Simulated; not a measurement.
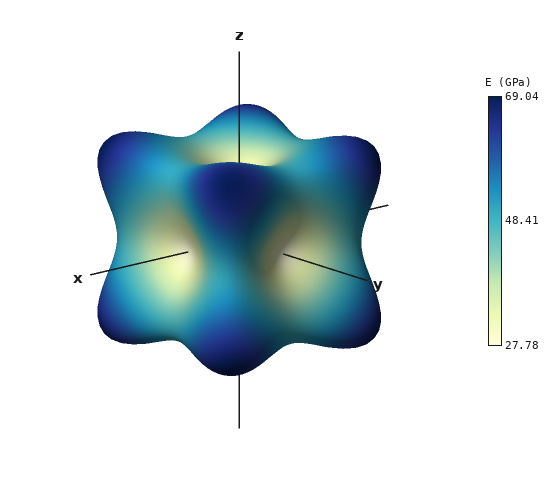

Calculation: elastic stress-strain coefficients at zero temperature from small strains of the given cell, Voigt order xx yy zz yz xz xy, Cartesian axes of the cell vectors; plane waves with PAW datasets, Γ-centred k mesh. Level: PBEsol, no spin polarisation.

```tsv
setting	value
wave cutoff	420 eV
k mesh	8×8×8
occupations	fixed
ions	relaxed
strain amplitude	0.002
```

Structure:
```xyz
2
Lattice="0.0000 2.9123 2.9123 2.9123 0.0000 2.9123 2.9123 2.9123 0.0000" Properties=species:S:1:pos:R:3 pbc="T T T"
Cd    0.0000    0.0000    0.0000
S     1.4561    1.4561    1.4561
```

**Figure.** Young's modulus as a surface whose radius and colour give its value in each direction for CdS, space group F-43m (No. 216).

Over all directions E runs from 28 to 69 GPa, a ratio of 2.5. E is 28 GPa along x, y and z alike, and 69 GPa along the body diagonal x + y + z. The Hill averages are K = 61 GPa and G = 18 GPa, Poisson's ratio 0.37; K/G = 3.47.

The PBEsol elastic-constant run behind this (2 atoms in its input) took 2 min of wall time on one thread of Intel Xeon Platinum 8259CL (Skylake/Cascade Lake), with a peak memory of 0.63 GiB. The host was shared, and the program was a development build.
